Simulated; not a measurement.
# Calculations on HfH₂

**1. Relaxation**

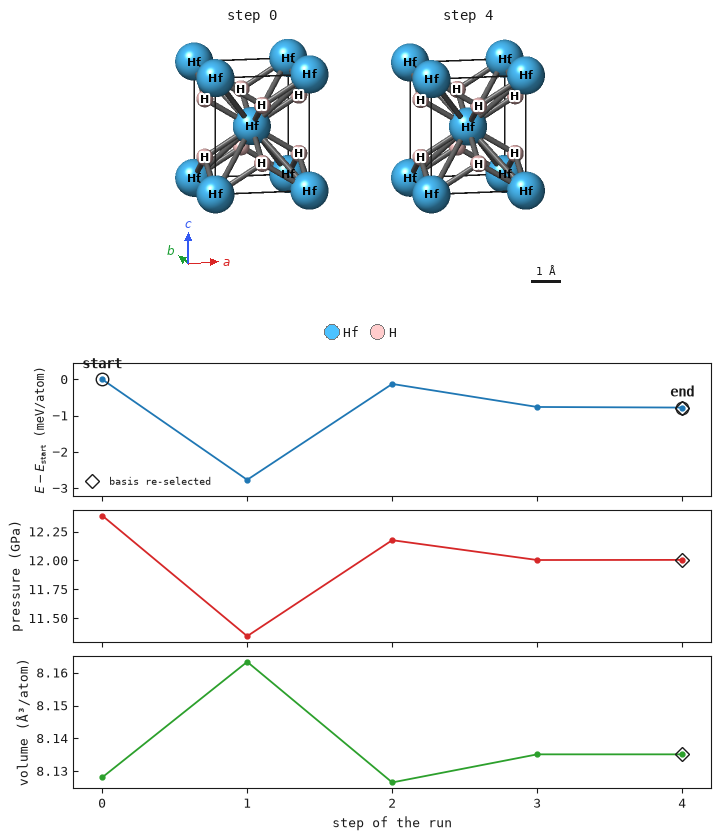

First and last geometry of a relaxation of solid HfH₂ (set up in I4/mmm), with the history of the run. A ball-and-stick model of the conventional cell (2 times the calculation's cell), seen slightly off an axis. Lengths and directions refer to the drawn axes.

Case: relaxed at 12 GPa.

Computed with an electronic-structure code, DFT PBE, scalar-relativistic, plane waves, PAW.

Input
```yaml
crystal:
  lattice:
    - [-1.7071305363, 1.7071305363, 2.0917709826]
    - [1.7071305363, -1.7071305363, 2.0917709826]
    - [1.7071305363, 1.7071305363, -2.0917709826]
  atoms:
    - { symbol: Hf, position: [0.0, 0.0, 0.0] }
    - { symbol: H, position: [0.75, 0.25, 0.5] }
    - { symbol: H, position: [0.25, 0.75, 0.5] }
basis:
  ecutwfc: 420
kpoints:
  mp_grid: { grid: [16, 16, 16] }
hamiltonian:
  xc: pbe
scf:
  occupations: { method: gaussian, width: 0.1 }
output:
  forces: true
  stress: true
  eigenvalues: true
relax:
  adjacent_minimum: "off"
  f_tol: 0.008
  max_steps: 50
  cell: { stress_tol: 0.08, p_target: 12.0 }
```

### What do the curves and the structures tell?

It converged. The atoms keep their places relative to the cell (all moves are under 0.005 Å). The volume changes by +0.1 %, with a = b 3.414 → 3.431 Å (+0.5 %), c 4.184 → 4.147 Å (−0.9 %). Some distances before and after: Hf1–Hf1 3.414 → 3.431 Å. The space group stays I4/mmm (No. 139). Over 3 accepted moves (4 points after the start) the energy falls by 0.8 meV per atom. With the target pressure of 12 GPa, the enthalpy E + pV changes by −0.3 meV per atom. All forces vanish by symmetry, so only the cell relaxes. The pressure goes from 12.39 to 12.01 GPa. The SCF was repeated once at an unchanged geometry on a basis and grid sized afresh for the cell, which shifted the energy by less than 0.05 meV per atom at most.

```json
{"step": "0", "E − E(0), meV/atom": "0.00", "pressure, GPa": "12.39", "volume, Å³/atom": "8.128", "note": ""}
{"step": "1", "E − E(0), meV/atom": "-2.77", "pressure, GPa": "11.34", "volume, Å³/atom": "8.163", "note": ""}
{"step": "2", "E − E(0), meV/atom": "-0.13", "pressure, GPa": "12.18", "volume, Å³/atom": "8.127", "note": ""}
{"step": "3", "E − E(0), meV/atom": "-0.76", "pressure, GPa": "12.00", "volume, Å³/atom": "8.135", "note": ""}
{"step": "4", "E − E(0), meV/atom": "-0.78", "pressure, GPa": "12.01", "volume, Å³/atom": "8.135", "note": "same geometry, new basis"}
```

**2. Relaxation**

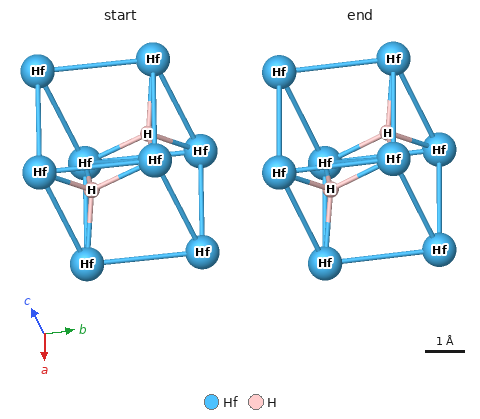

The structure of crystalline HfH$_{2}$ (set up in I4/mmm) before (left) and after (right) a relaxation, at one scale.

A ball-and-stick model of the cell of the calculation, seen from a free direction.

Case: relaxed at 50 GPa.

Theory: DFT PBE, scalar-relativistic, plane waves, PAW. Settings: plane-wave cutoff 420 eV; k-point mesh 18 × 18 × 18; occupations gaussian; smearing width 0.1 eV; target pressure 50 GPa; no spin polarisation; cell and atoms relaxed; force threshold 0.008 eV/Å; at most 50 steps.

Question: Describe what moved and what it gained.

Answer: The atoms keep their places relative to the cell (all moves are under 0.005 Å). The drawn cell changes as follows: a = b = c 3.037 → 3.017 Å (−0.7 %), α 114.3° → 113.3°, β 114.3° → 113.3°, γ 100.2° → 102.1°; the volume changes by −1.3 %. Among the contacts that change: Hf–Hf 3.295 → 3.317 Å, Hf–Hf 3.037 → 3.017 Å. The space group stays I4/mmm (No. 139). The energy rises by 26.4 meV per atom in 3 accepted moves (5 points after the start). With the target pressure of 50 GPa, the enthalpy E + pV changes by −2.6 meV per atom. All forces vanish by symmetry, so only the cell relaxes. The pressure goes from 46.86 to 49.98 GPa. The line search rejected the trial step at point 1 of the run, counted from 0. The SCF was repeated once at an unchanged geometry on a basis and grid sized afresh for the cell, which shifted the energy by 0.1 meV per atom at most. The run took of the order of 60 core-seconds on a shared host.

**3. A change**

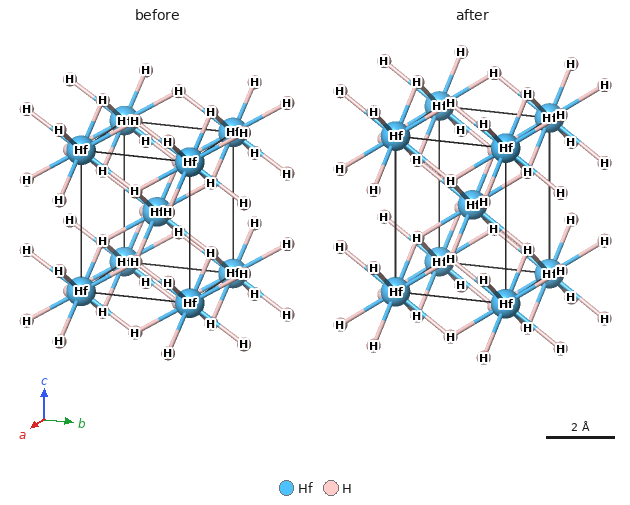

Left: a symmetric starting cell of HfH$_{2}$. Right: the same structure after one change, at the same scale. The picture is a ball-and-stick view of the conventional cell (2 times the calculation's cell), seen slightly off an axis. Lengths and directions refer to the drawn axes.

The calculation used DFT PBEsol, scalar-relativistic, plane waves, PAW. Settings: plane-wave cutoff 420 eV; k-point mesh 16 × 16 × 16; occupations gaussian; smearing width 0.1 eV; no spin polarisation.

### What was changed?

The cell is strained by +10.3 % along c and +1.3 % across it (volume +13.2 %), the atoms keeping their fractional coordinates. No relaxation follows. The starting cell wasn't computed here and needn't be at equilibrium, so the pressure needn't be due to the change alone.

### What does the change do?

The pressure is −17.8 GPa (not all of it need come from the change, since the unchanged cell can be under pressure at this level too). The principal stresses (compression positive) are −19.0 GPa along c and −17.2 GPa across it. All forces vanish by symmetry. Some distances before and after: H–Hf 2.053 → 2.133 Å. The space group stays I4/mmm (No. 139).

**4. Distortion**

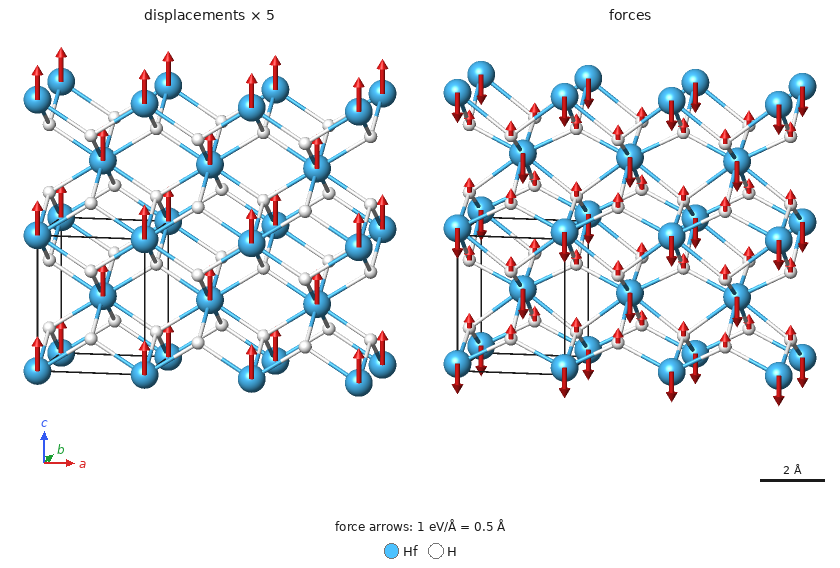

Left: a symmetric starting cell of HfH2, with red arrows for the displacements applied to it. Right: the displaced structure with the computed forces. The picture is a ball-and-stick view of the conventional cell (2 times the calculation's cell), repeated 3 × 1 × 2 with one cell outlined, seen slightly off an axis. Lengths and directions refer to the drawn axes.

Method: DFT PBEsol, scalar-relativistic, plane waves, PAW. Settings: plane-wave cutoff 420 eV; k-point mesh 14 × 14 × 14; occupations gaussian; smearing width 0.1 eV; no spin polarisation.

Describe the distortion and the response.

A single atom, Hf, is moved by 0.22 Å along +c. No relaxation follows. The starting cell wasn't computed here and needn't be at equilibrium, so the pressure needn't be due to the change alone. The pressure is −2.7 GPa (not all of it need come from the change, since the unchanged cell can be under pressure at this level too). The principal stresses (compression positive) are −5.5 GPa along c and −1.3 GPa across it. The largest force is 2 eV/Å, on the Hf atom, along −c. The forces mostly point back along the displacements (cosine −0.82). Among the bonded contacts that change: H–Hf 2.053 → 1.942 to 2.180 Å. The space group (tolerance 0.01 Å) goes from I4/mmm (No. 139) to I4mm (No. 107).

**5. Distortion**

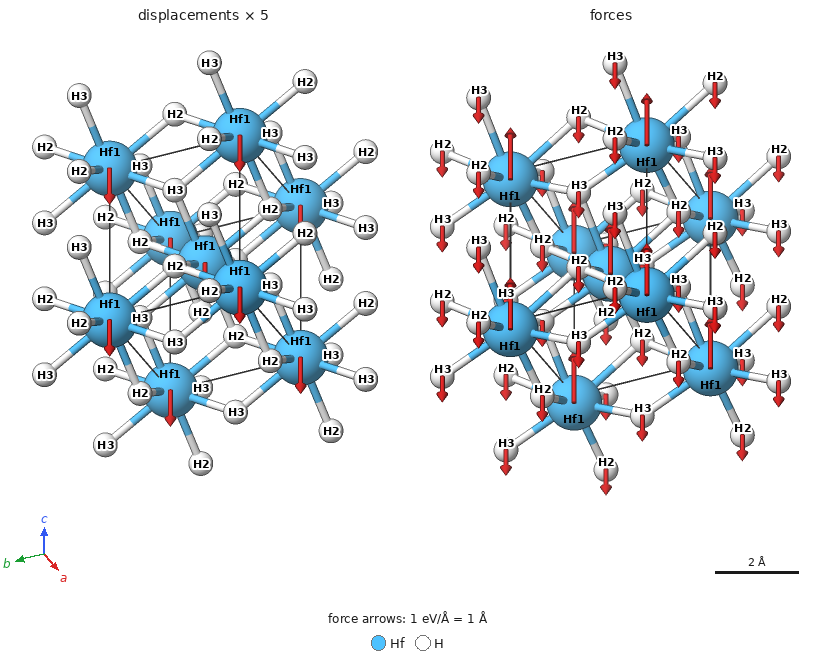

Left: a symmetric starting cell of HfH2, with red arrows for the displacements applied to it (without the part that the change of the cell carries along). Right: the displaced structure with the computed forces. Besides, the cell is strained by −1.3 % along c and +4.7 % across it (volume +8.3 %). The picture is a ball-and-stick view of the conventional cell (2 times the calculation's cell), seen from a free direction. Lengths and directions refer to the drawn axes.

The calculation used DFT PBEsol, scalar-relativistic, plane waves, PAW. Settings: plane-wave cutoff 420 eV; k-point mesh 14 × 14 × 14; occupations gaussian; smearing width 0.1 eV; no spin polarisation.

**Where do the forces point?**

A single atom, Hf1, is moved by 0.21 Å along −c. No relaxation follows. The starting cell wasn't computed here and needn't be at equilibrium, so the pressure needn't be due to the change alone. The pressure is −13.3 GPa (not all of it need come from the change, since the unchanged cell can be under pressure at this level too). The principal stresses (compression positive) are −12.1 GPa along c and −13.9 GPa across it. The largest force is 1.5 eV/Å, on Hf1, along +c. The forces mostly point back along the displacements (cosine −0.82). Near-neighbour distances before and after: H–Hf 2.053 → 2.017 to 2.229 Å. The space group (tolerance 0.01 Å) goes from I4/mmm (No. 139) to I4mm (No. 107).

**6. Series**

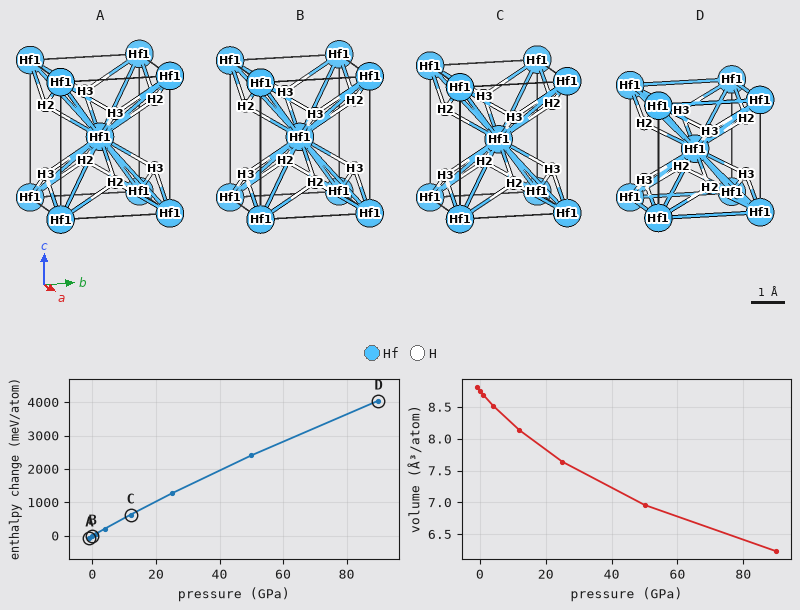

Members of a series of calculations on solid HfH₂ (set up in I4/mmm), marked on the first curve. The picture is a ball-and-stick view of the conventional cell (2 times the calculation's cell), seen slightly off an axis. Lengths and directions refer to the drawn axes.

Method: DFT PBE, scalar-relativistic, plane waves, PAW. Set-up: plane-wave cutoff 420 eV; occupations gaussian; smearing width 0.1 eV; no spin polarisation. The k-mesh is chosen for each cell (16×16×16, 18×18×18).

Describe the series.

The structure is relaxed at several pressures. A (pressure −1.0 GPa): enthalpy change −54.8 meV/atom, volume 8.81 Å³ per atom. B (pressure 0.0 GPa): enthalpy change 0.0 meV/atom, volume 8.75 Å³ per atom. C (pressure 12.0 GPa): enthalpy change 631 meV/atom, volume 8.14 Å³ per atom. D (pressure 90.0 GPa): enthalpy change 4045 meV/atom, volume 6.23 Å³ per atom. The rest compares A with D. The drawn cell changes as follows: a = b 3.498 → 3.253 Å (−7.0 %), c 4.323 → 3.533 Å (−18.3 %); the volume changes by −29.3 %. Some distances before and after: Hf–Hf 3.285 → 2.900 Å, Hf–Hf 3.498 → 3.253 Å, H–Hf 2.056 → 1.851 Å.
